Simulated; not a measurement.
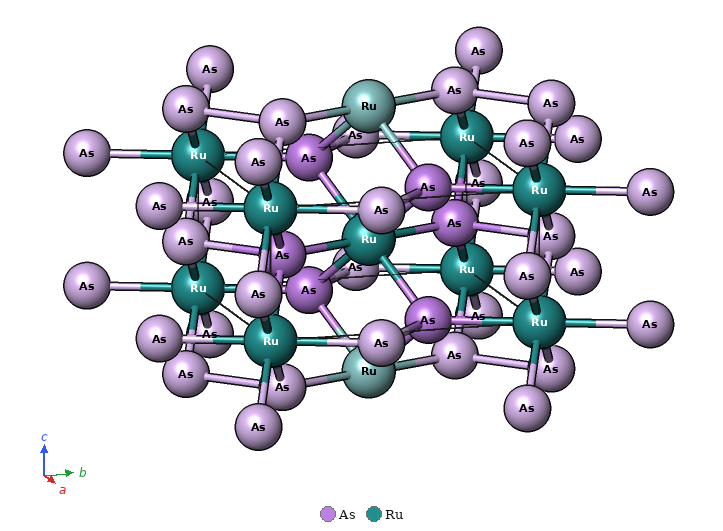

View slightly off an axis, drawn as a ball-and-stick model. The edges of the conventional unit cell are marked. Atoms outside the box are added where they are bonded to one inside, in fainter colours.

As2Ru, space group Pnnm (No. 58), a = 5.436 Å, b = 6.203 Å, c = 3.000 Å, α = 90.00°, β = 90.00°, γ = 90.00°. Origin of the cell: a structure listed in the Materials Project. Earlier steps of the study may have refined or changed the cell and positions. It went into a calculation with the program.

This one geometry was computed with an electronic-structure code (DFT, plane waves, PAW) at three levels of theory: HSE06, r2SCAN and PBE. It was relaxed beforehand with r2SCAN.

Q: Which level gives the highest pressure at this volume, and what does that say about its equilibrium volume?

A: Highest: PBE (3.0 GPa), which points to the largest equilibrium volume. Lowest, with the smallest volume: HSE06 (-3.3 GPa). Levels within 0.5 GPa of each other can't be told apart.

Q: How does the band gap change with the level of theory?

A: PBE: a gap of 0.43 eV, indirect; r2SCAN: a gap of 0.57 eV, indirect; HSE06: a gap of 0.95 eV, indirect.

Q: Collect the results in a table.

A:
| level | cutoff (eV) | k-mesh of the run's cell | gap (eV) | pressure (GPa) |
| --- | --- | --- | --- | --- |
| HSE06 | 420 | 4×2×6 | 0.95 | -3.3 |
| r2SCAN | 500 | 6×4×8 | 0.57 | 0.0 |
| PBE | 420 | 6×4×8 | 0.43 | 3.0 |

Gaps are taken on the k-mesh, the band path or extra points of each run.

Wall-clock times with 6 atoms in the input: PBE single point, 2.8 s; r2SCAN single point, 5.5 s; HSE06 single point, 60 s. They ran on 4 threads of Intel Xeon 6975P-C (Granite Rapids). Launch command: `dft run input.yaml --threads 4 --pin off --max-ram 4608MiB --backend cpu --events-out ev --progress --plain --runs-dir out`. The times give a sense of scale, and aren't a controlled comparison. The hosts were shared with other jobs. The program was a development build.
